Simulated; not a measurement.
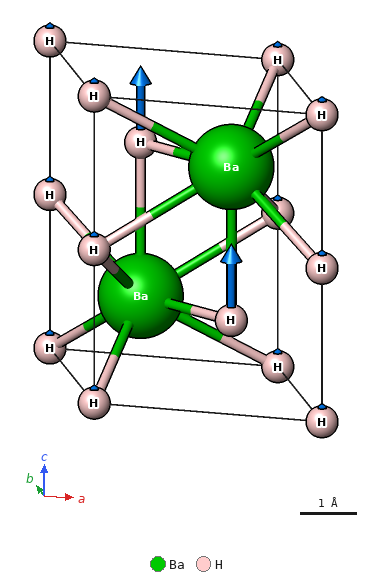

Normal modes of solid BaH$_{2}$, space group P6₃/mmc (No. 194), at the zone centre. The optical levels lie at 81 (×2), 111, 345, 462, 505 (×2), 517 (×2), 595, 755, 977 (×4) cm⁻¹. One mode is drawn. Displacements are drawn as blue arrows; their common scale and sign are arbitrary. The picture is a ball-and-stick view of the cell of the calculation, seen slightly off an axis.

The calculation used DFT LDA, scalar-relativistic, plane waves, PAW. Set-up: plane-wave cutoff 420 eV; k-point mesh 6 × 6 × 6; occupations fixed; no spin polarisation.

Frequencies are those without the non-analytic (LO–TO) term.

Q: Which of these frequencies is the drawn mode's?

A: The level at 345 cm⁻¹. This is the A₂u mode, optical level 3 of 9, counted from below, infrared-active by symmetry. The Ba atoms hardly move; the kinetic energy is shared as H 99 %, Ba 1 %. Its infrared intensity is 76 (D/Å)²/amu.

Cost: the LDA phonon run behind this needed 17 min on 2 threads of Intel Xeon at 2.5 GHz (Skylake/Cascade Lake), with a peak memory of 1.9 GiB. The host was shared, so the time is rough. The program was a development build.
